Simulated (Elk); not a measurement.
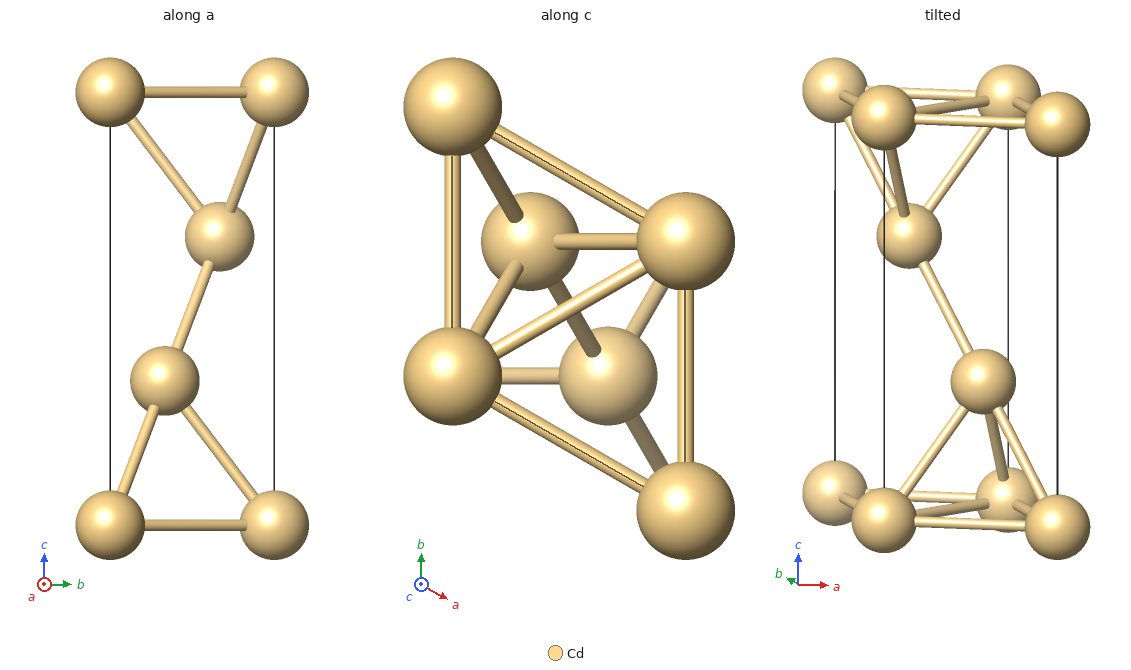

The image is a ball-and-stick drawing of a crystal, viewed along the a axis, along the c axis and slightly off an axis. The box is the conventional unit cell; atoms on or close to its faces, edges and corners are drawn wherever they repeat.

Unit-cell dimensions: a = 3.24 Å, b = 3.24 Å, c = 7.40 Å, α = 90.00°, β = 90.00°, γ = 120.00°.

The composition is Cd.

> Which of the Bravais lattices applies?

Rhombohedral (trigonal R) lattice; the crystal system is trigonal.

> Which space group does it belong to?

R-3m (No. 166), with Cd on 3a.

> Does the bonding give isolated units, chains, sheets or a framework?

The bonds build a three-dimensional framework.

Origin of the cell: a structure listed in the Materials Project. The cell was then strained or its atoms displaced on purpose. It was the input of a calculation with Elk.

The Elk run behind this took 18 s of wall time on one thread of Intel Xeon Platinum 8488C (Sapphire Rapids). Launch command: `OMP_NUM_THREADS=1 elk`. The host was shared with other jobs, which can slow a run.
